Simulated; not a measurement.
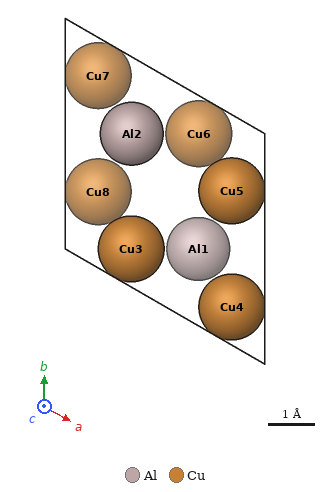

Figure 1. The structure as given in the input (spheres-only view of the cell of the calculation, along the c axis; atoms are numbered from 1 in the order of the input). An atom can appear more than once, as a periodic image.

Phonon calculation, with input and output: AlCu$_{3}$

System: AlCu$_{3}$ (P6₃/mmc, 8 atoms in the cell).
Method: DFT PBEsol, scalar-relativistic, plane waves, PAW, no spin polarisation.

The structure derives from a Materials Project entry. It belongs to a series of runs on one base structure; here: phonons at volume × 0.98. Figures and captions count atoms from 1; the log counts them from 0 in places.

## The program's output
```
band count auto-derived: 73 (N_el = 120.0; filled up to band 60; 72 by the electrons, moments and atoms)
zone centre: on kpoints.mp_grid the ground state, and the responses unless they are solved on pairs of k-points, stand on 370 of the mesh's 1152 k-points, reduced under 2 symmetry operations, with k and −k counted as one. Each operation leaves every solved displacement unchanged or reverses it
Engine: dft, x86_64-unknown-linux-gnu
Pseudopotentials: kind: paw
Pseudopotential: Al, paw, valence charge 3, recommended cutoff 420 eV (normal), Al.paw
Pseudopotential: Cu, paw, valence charge 19, recommended cutoff 420 eV (normal), Cu.paw
Functional definition: PBEsol
  exchange = pbesol_x
  correlation = pbesol_c
Crystal: 8 atoms, lattice volume = 93.807 Å³
Basis set: ecut = 420 eV, 1843 PW (Γ), exchange–correlation on 72×72×60 points (8 copies of the dense FFT grid, shifted against one another)
Bands: 73, of which v1, the nominal top of the filled ones, is band 60 counted from 1 (59 counted from 0)
Symmetry: 24 space group operations
k-points: 370 of 1152 (irreducible under 2 space group operations, time reversal used)
Non-local potential: Al, projectors of the file, l = 0: 2, l = 1: 2, l = 2: 1
Non-local potential: Cu, projectors of the file, l = 0: 3, l = 1: 2, l = 2: 3, l = 3: 1
PAW form: soft (Blöchl's): semilocal exchange-correlation on the pseudo side does not see the compensation charge
PAW frozen core: Al, regenerated for the run's functional, and the local potential with it (the file was generated under x = pbe(κ = 0.804, μ = 0.2195149727645171), c = pbe(β = 0.06672455060314922))
PAW frozen core: Cu, regenerated for the run's functional, and the local potential with it (the file was generated under x = pbe(κ = 0.804, μ = 0.2195149727645171), c = pbe(β = 0.06672455060314922))
PAW one-centre angular grid: Al, 110 points (default); XC on 64 Gauss nodes
PAW one-centre angular grid: Cu, 590 points (default); XC on 64 Gauss nodes
Initial density: superposition of atomic densities (neutral atoms: chi_scale 0, normalization atom), corrected by the library's trained network
Initial wavefunctions: pseudopotential atomic-orbital guess
Functional: x = pbesol(κ = 0.804, μ = 0.12345679012345678), c = pbesol(β = 0.046)
SCF iter   1: F=—  HF=-40583.440325 eV  |F-HF|=—  |Δ(HF+E_count)|=         —  Δρ=1.58e-2  dr2=1.18e-1  ethr=1.77e-3  ⟨swp⟩=5.3  Hψ=98015  notcnv=0  defer=233
preconditioner: auto → Kerker (q_TF=auto, 2.843 Å⁻¹)  [metal: Δε(μ)=0.010 eV  Ē_g=9.318 eV  σ=0.150 eV  W_gap=0.02  n_scr=32 (ndim 8)  ℏωp=32.5 eV  f_vac=0.001  D(μ)=2.50/eV (n_scr^D=20)]
SCF iter   2: F=—  HF=-40583.413457 eV  |F-HF|=—  |Δ(HF+E_count)|=   2.69e-2  Δρ=1.49e-3  dr2=1.50e-3  ethr=9.84e-5  ⟨swp⟩=2.0  Hψ=45631  notcnv=0  defer=471
SCF iter   3: F=—  HF=-40583.412272 eV  |F-HF|=—  |Δ(HF+E_count)|=   1.18e-3  Δρ=1.72e-3  dr2=1.72e-3  ethr=1.25e-6  ⟨swp⟩=2.3  Hψ=46328  notcnv=0  defer=471
SCF iter   4: F=—  HF=-40583.411719 eV  |F-HF|=—  |Δ(HF+E_count)|=   5.54e-4  Δρ=4.95e-4  dr2=1.94e-4  ethr=1.25e-6  ⟨swp⟩=2.7  Hψ=38242  notcnv=0  defer=471
SCF iter   5: F=—  HF=-40583.411668 eV  |F-HF|=—  |Δ(HF+E_count)|=   5.02e-5  Δρ=1.23e-4  dr2=2.49e-5  ethr=1.62e-7  ⟨swp⟩=2.0  Hψ=35947  notcnv=0  defer=471
SCF iter   6: F=—  HF=-40583.411658 eV  |F-HF|=—  |Δ(HF+E_count)|=   1.05e-5  Δρ=2.81e-5  dr2=1.74e-6  ethr=2.07e-8  ⟨swp⟩=2.0  Hψ=39273  notcnv=0  defer=471
SCF iter   7: F=—  HF=-40583.411655 eV  |F-HF|=—  |Δ(HF+E_count)|=   2.49e-6  Δρ=5.47e-6  dr2=3.39e-8  ethr=1.45e-9  ⟨swp⟩=2.0  Hψ=39579  notcnv=0  defer=471
SCF iter   8: F=—  HF=-40583.411655 eV  |F-HF|=—  |Δ(HF+E_count)|=   1.24e-8  Δρ=1.15e-6  dr2=9.82e-10  ethr=2.83e-11  ⟨swp⟩=2.0  Hψ=39629  notcnv=0  defer=471
SCF iter   9: F=—  HF=-40583.411655 eV  |F-HF|=—  |Δ(HF+E_count)|=  2.62e-10  Δρ=2.14e-7  dr2=2.85e-11  ethr=1.00e-12  ⟨swp⟩=1.6  Hψ=26869  notcnv=0  defer=471
SCF iter  10: F=-40583.411655 eV  HF=-40583.411655 eV  |F-HF|=7.28e-12  |Δ(HF+E_count)|=  7.28e-12  Δρ=3.22e-8  dr2=7.39e-13  ethr=1.00e-12  ⟨swp⟩=9.5  Hψ=132063  notcnv=0
SCF 1 converged in 10 iterations: F = -40583.411655 eV  dr2 = 7.39e-13
  greatest PAW one-centre occupation: 1.000 electrons in one spin orbital (limit 2), on the Cu atom at site 7 (counted from 0), in its partial waves of l = 0
```

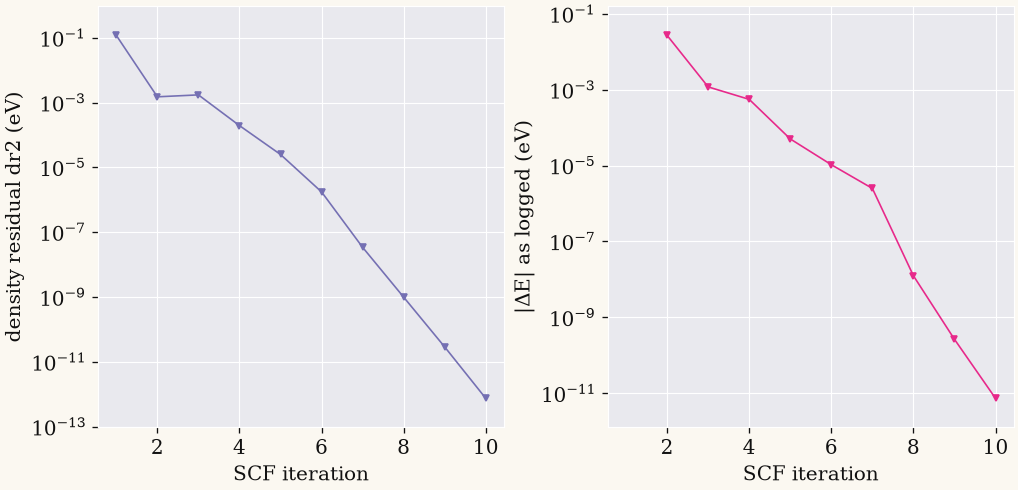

Figure 2. Convergence of the self-consistent field: density residual dr2 and size of the energy change against the SCF iteration. The residual falls almost steadily, with no more than small rises.

```
DFPT response loops at Γ: preconditioner auto → Kerker (q_TF=auto, 2.843 Å⁻¹) (partly filled bands, converged f_vac=0.001); β = 1.00, the filter's whole step (`scf.mixing.beta` (0.50) is not read by the response loops under this deck's `scf.mixing.preconditioner`; to damp them name `kerker` or `kerker_dos`, under which they read `scf.mixing.beta`, and type it under 1.00, their step now; both keys bind the ground state too); Broyden in place of MSR1
the response loops of the zone centre start from zero, take more passes and end by a threshold: the memory limit or budget leaves too little room for the subspace of the ground state's own states beside the solves, or none could be made (phonons.method)
SCF converged after 10 iterations
Free energy (F): -40583.411655 eV
Harris-Foulkes:  -40583.411655 eV  (|F-HF|=7.28e-12)
Internal energy: -40583.231113 eV  (E = F + TS)
E sigma→0 (E₀):  -40583.321384 eV
Entropy (-TS):   -0.180542 eV (-22.568 meV/atom)
Fermi energy:    15.828200 eV
--- Per-component energies (eV) ---
  E_band       = -2264.717773
  E_kinetic    = 1855.411446
  E_local      = -27733.363003  (includes V_loc(G=0)·N_el)
  E_nonlocal   = 2357.435447
  E_hartree    = 12349.967005
  E_xc         = -620.067058
  E_vxc        = -760.058682  (∫ρ·V_xc dr)
  E_paw        = -10656.752410  (= ΣΔE_a)
  E_vpaw       = -2684.078547  (= ΣTr[D̂ρ^β])
  E_aug_tail   = 0.001520  (compensation charges beyond the density's cutoff)
  E_ewald      = -18137.139551
  E_core_change = 1.275491  (= ΣΔE_core)
  E_smearing   = -0.180542  (= −TS)
  E_closure    = 0.000000  (closes the sum)
  Σ components = -40583.411655   (vs F -40583.411655, Δ=0.00e0)
--- Band table (eV; the first three rows and the last of 370) ---
  k-point 0: bands = ["-97.0970", "-97.0875", "-97.0875", "-97.0868", "-97.0824", "-97.0824", "-54.6568", "-54.6568", "-54.6558", "-54.6462", "-54.6462", "-54.6339", "-54.6283", "-54.6283", "-54.6202", "-54.6065", "-54.6034", "-54.5896", "-54.5896", "-54.5771", "-54.5435", "-54.5435", "-54.5396", "-54.5396", "4.8976", "9.3890", "10.5102", "10.5102", "10.6096", "10.6880", "10.7296", "11.0148", "11.0148", "11.3760", "11.3760", "11.4170", "11.4170", "12.0424", "12.0543", "12.0621", "12.1800", "12.1800", "12.3347", "12.3347", "12.7817", "12.7817", "12.8712", "12.8712", "13.0603", "13.0603", "13.0886", "13.0886", "13.1884", "13.5728", "13.6117", "13.6750", "13.9525", "14.5063", "14.5063", "15.0518", "15.7943", "15.7943", "17.5313", "20.6975", "21.6088", "21.6088", "21.6870", "21.6870", "22.7794", "23.0702", "23.0702", "24.0371", "24.5258"]
  k-point 1: bands = ["-97.0966", "-97.0873", "-97.0873", "-97.0872", "-97.0826", "-97.0826", "-54.6591", "-54.6591", "-54.6536", "-54.6481", "-54.6481", "-54.6329", "-54.6241", "-54.6241", "-54.6205", "-54.6076", "-54.6033", "-54.5895", "-54.5895", "-54.5792", "-54.5434", "-54.5434", "-54.5398", "-54.5398", "5.0376", "9.3026", "10.4586", "10.5440", "10.5440", "10.6532", "10.8083", "11.0181", "11.0181", "11.3428", "11.3428", "11.4303", "11.4303", "11.7337", "12.1114", "12.3351", "12.3351", "12.3887", "12.3887", "12.4299", "12.6965", "12.7659", "12.7659", "12.8156", "12.8156", "13.0877", "13.0877", "13.1210", "13.1210", "13.5204", "13.5970", "13.6718", "13.9865", "14.4236", "14.4236", "15.1084", "15.7405", "15.7405", "18.4145", "20.1374", "20.5798", "20.5798", "20.8485", "20.8485", "21.8392", "24.2635", "24.2635", "24.8674", "25.6376"]
  k-point 2: bands = ["-97.0955", "-97.0883", "-97.0867", "-97.0867", "-97.0831", "-97.0831", "-54.6626", "-54.6626", "-54.6529", "-54.6529", "-54.6473", "-54.6299", "-54.6215", "-54.6152", "-54.6152", "-54.6105", "-54.6029", "-54.5900", "-54.5900", "-54.5850", "-54.5430", "-54.5430", "-54.5402", "-54.5402", "5.4529", "8.9127", "10.1026", "10.4503", "10.6202", "10.6202", "10.9689", "10.9689", "11.1142", "11.3247", "11.3247", "11.5653", "11.5653", "11.5801", "12.1116", "12.2547", "12.3779", "12.3779", "12.6484", "12.7029", "12.7029", "12.7233", "12.7233", "12.8161", "12.8161", "13.0930", "13.0930", "13.2846", "13.2846", "13.3303", "13.6027", "13.6627", "14.1696", "14.1696", "14.1713", "15.1344", "15.5445", "15.5445", "19.2531", "19.3773", "19.3773", "19.6538", "19.6538", "20.1807", "20.6988", "25.8547", "25.8547", "26.5590", "27.6054"]
  k-point 369: bands = ["-97.0896", "-97.0896", "-97.0872", "-97.0872", "-97.0849", "-97.0849", "-54.6617", "-54.6617", "-54.6514", "-54.6514", "-54.6319", "-54.6319", "-54.6208", "-54.6208", "-54.6005", "-54.6005", "-54.5955", "-54.5955", "-54.5824", "-54.5824", "-54.5651", "-54.5651", "-54.5435", "-54.5435", "8.4252", "8.4252", "8.9335", "8.9335", "10.6940", "10.6940", "10.9232", "10.9232", "11.3746", "11.3746", "11.5954", "11.5954", "11.7308", "11.7308", "11.8778", "11.8778", "12.0450", "12.0450", "12.1679", "12.1679", "12.5979", "12.5979", "12.6422", "12.6422", "12.7467", "12.7467", "13.0110", "13.0110", "13.1232", "13.1232", "13.4633", "13.4633", "13.5066", "13.5066", "14.9034", "14.9034", "15.1803", "15.1803", "21.1817", "21.1817", "21.9471", "21.9471", "22.1846", "22.1846", "22.9703", "22.9703", "25.0476", "25.0476", "26.0963"]
--- Phonons (Γ-DFPT): 4 representative perturbations + reference, on 370 of 1152 k-points (Σ response iterations 34) ---
  k mesh reduced under 2 symmetry operations, with k and −k counted as one. Each operation leaves every solved displacement unchanged or reverses it
  ASR residual: 2.708e-4 → 0.000e0 eV/Å²; symmetrization residual: 1.479e-5 eV/Å²
  ASR residual per site (eV/Å²): 3.26e-5 3.26e-5 2.50e-4 2.50e-4 2.71e-4 2.50e-4 2.50e-4 2.71e-4
  Γ frequencies (cm⁻¹): 0.00 0.00 0.00 123.67 123.67 133.67 142.53 142.53 147.55 147.55 178.02 179.70 193.50 193.50 202.17 202.17 224.73 241.59 295.62 308.08 308.08 320.77 320.77 323.73
  non-analytic LO–TO correction: not included (Born effective charges unavailable; polar crystals: no LO–TO splitting at Γ)
```

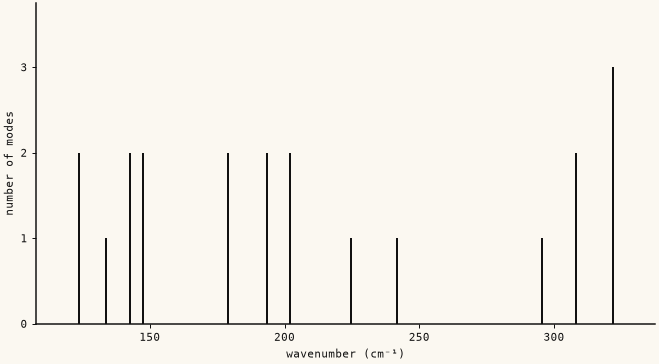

Figure 3. Optical phonons at the zone centre (no LO–TO term); neighbouring modes closer than 3 cm⁻¹ are counted in one stick. 21 modes from 124 to 324 cm⁻¹, none imaginary.

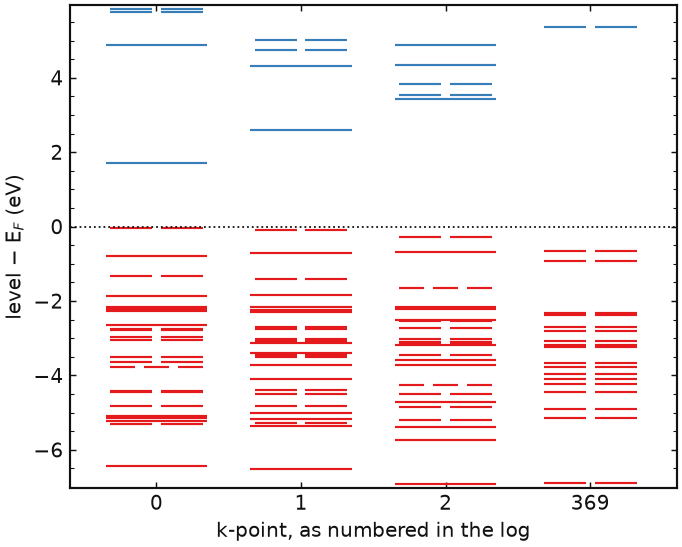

Figure 4. Kohn–Sham levels near the Fermi level (dotted) at the few k-points that the log prints; levels within 0.02 eV of each other stand side by side. The system is metallic on the full mesh.

This output came from the following input.

## Input
```yaml
crystal:
  lattice:
    - [5.1092963378, 0.0, 0.0]
    - [-2.5546481689, 4.424780424, 0.0]
    - [0.0, 0.0, 4.1493633246]
  atoms:
    - { symbol: Al, position: [0.6666666667, 0.3333333333, 0.25] }
    - { symbol: Al, position: [0.3333333333, 0.6666666667, 0.75] }
    - { symbol: Cu, position: [0.3306973191, 0.1653486595, 0.75] }
    - { symbol: Cu, position: [0.8346513405, 0.1653486595, 0.75] }
    - { symbol: Cu, position: [0.8346513405, 0.6693026809, 0.75] }
    - { symbol: Cu, position: [0.6693026809, 0.8346513405, 0.25] }
    - { symbol: Cu, position: [0.1653486595, 0.8346513405, 0.25] }
    - { symbol: Cu, position: [0.1653486595, 0.3306973191, 0.25] }
basis:
  ecutwfc: 420
kpoints:
  mp_grid: { grid: [12, 12, 8] }
hamiltonian:
  xc: pbesol
scf:
  occupations: { method: fermi_dirac, width: 0.15 }
output:
  eigenvalues: true
phonons:
  method: dfpt
  eigenvectors: true
```

Run as:
```bash
dft run input.yaml --threads 2 --pin off --max-ram 7168MiB --backend cpu --events-out ev --progress --plain --runs-dir out
```

## Results in brief

```tsv
quantity	value
outcome	converged
space group (tolerance 0.01 Å)	P6₃/mmc (194)
electrons treated	120
free energy	−40583.4117 eV
Fermi energy	15.828 eV
gap on the k-point mesh	none (metallic)
hardware	2 threads of Intel Xeon (Granite Rapids), 32 GiB of memory available, shared host
wall time	14 min (CPU time 27 min)
peak memory	5.2 GiB
```

## Notes

Results are sensitive to the k-point mesh.
